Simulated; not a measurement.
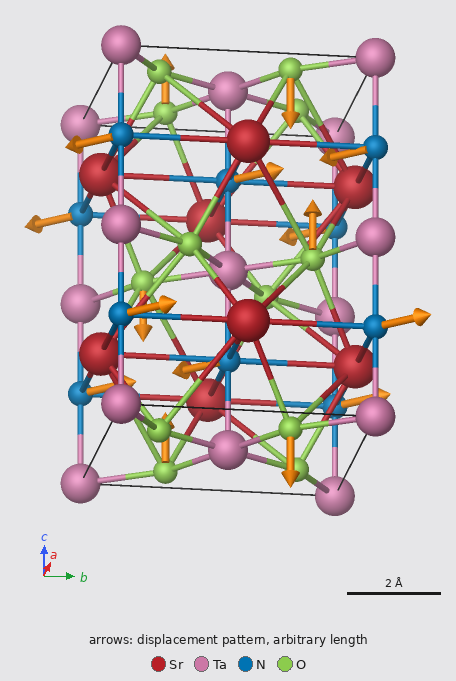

One vibrational mode of crystalline SrTaNO2 at the zone centre. The orange arrows give the relative displacements of the atoms. A ball-and-stick model of the conventional cell (2 times the calculation's cell), seen from a free direction. Lengths and directions refer to the drawn axes.

Level of theory: DFT PBEsol, scalar-relativistic, plane waves, PAW.

Input
```yaml
crystal:
  lattice:
    - [-2.7927659478, 2.7927659478, 4.0963486033]
    - [2.7927659478, -2.7927659478, 4.0963486033]
    - [2.7927659478, 2.7927659478, -4.0963486033]
  atoms:
    - { symbol: Sr, position: [0.75, 0.25, 0.5] }
    - { symbol: Sr, position: [0.25, 0.75, 0.5] }
    - { symbol: Ta, position: [0.5, 0.5, 0.0] }
    - { symbol: Ta, position: [0.0, 0.0, 0.0] }
    - { symbol: "N", position: [0.75, 0.75, 0.0] }
    - { symbol: "N", position: [0.25, 0.25, 0.0] }
    - { symbol: O, position: [0.8018952534, 0.3018952534, 0.1037905068] }
    - { symbol: O, position: [0.3018952534, 0.1981047466, 0.5] }
    - { symbol: O, position: [0.1981047466, 0.6981047466, 0.8962094932] }
    - { symbol: O, position: [0.6981047466, 0.8018952534, 0.5] }
basis:
  ecutwfc: 420
kpoints:
  mp_grid: { grid: [8, 8, 8] }
hamiltonian:
  xc: pbesol
scf:
  occupations: { method: gaussian, width: 0.05 }
output:
  eigenvalues: true
phonons:
  method: fd
  supercell: [1, 1, 1]
  amplitude: 0.02
  eigenvectors: true
  dielectric: false
```

Launched with:
```bash
dft run input.yaml --threads 2 --pin off --max-ram 5120MiB --backend cpu --events-out ev --progress --plain --runs-dir out
```

Frequencies are those without the non-analytic (LO–TO) term.

> What mode is this, and where does it lie in the spectrum?

This is the E_g mode (doubly degenerate; one member of the set is drawn) at 463 cm⁻¹, optical level 14 of 19, counted from below (2 lower levels are imaginary, so the structure is unstable), Raman-active by symmetry. The Ta atoms stay at rest; the Sr atoms hardly move; atoms of one kind move against one another, with no net shift of any sublattice; the kinetic energy is shared as N 52 %, O 48 %.

Timing: the PBEsol phonon run behind this took 5.5 min of wall time on 2 threads of Arm Neoverse V2, with a peak memory of 0.98 GiB. The host was shared with other jobs. The program was a development build.
